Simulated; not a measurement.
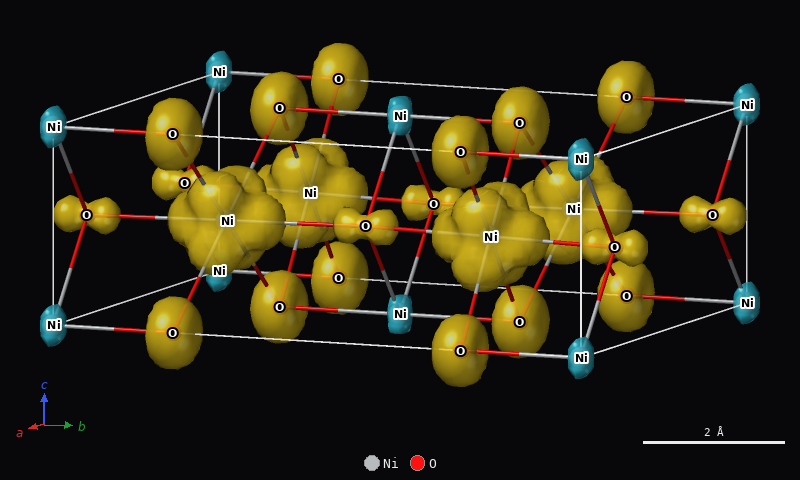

Figure. Ni3O4. Isosurfaces of the spin density (up minus down) at +0.15 (yellow) and −0.15 e/Å³ (cyan), seen slightly off an axis. Sticks mark near contacts.

Space group Cmmm; a cell that goes back to a database of computed crystals (as listed there, or changed since), not necessarily the ambient phase; the SCF solution may not be the lowest one; the program warned that another magnetic order may lie lower; spin-polarised.

These are results of DFT r2SCAN, scalar-relativistic, plane waves, PAW, not measurements.

Core electrons are frozen (PAW), and the valence fields are smoothed inside the atomic spheres.

> Describe the spin distribution.

The largest spin moments sit on Ni: +1.7 μB (×4) in one cell of 14 atoms, with smaller moments on other sites: Ni (up to −0.06 μB) and O (up to +0.20 μB): parallel main moments (a ferromagnetic arrangement) in this solution. The cell of the calculation (7 atoms) carries 4.0 μB of net spin moment.

Timing: the r2SCAN relaxation behind this (7 atoms in its input) took 3.9 min of wall time on 2 threads of Intel Xeon Platinum 8488C (Sapphire Rapids), with a peak memory of 1.7 GiB. The host was shared, and the program was a development build.
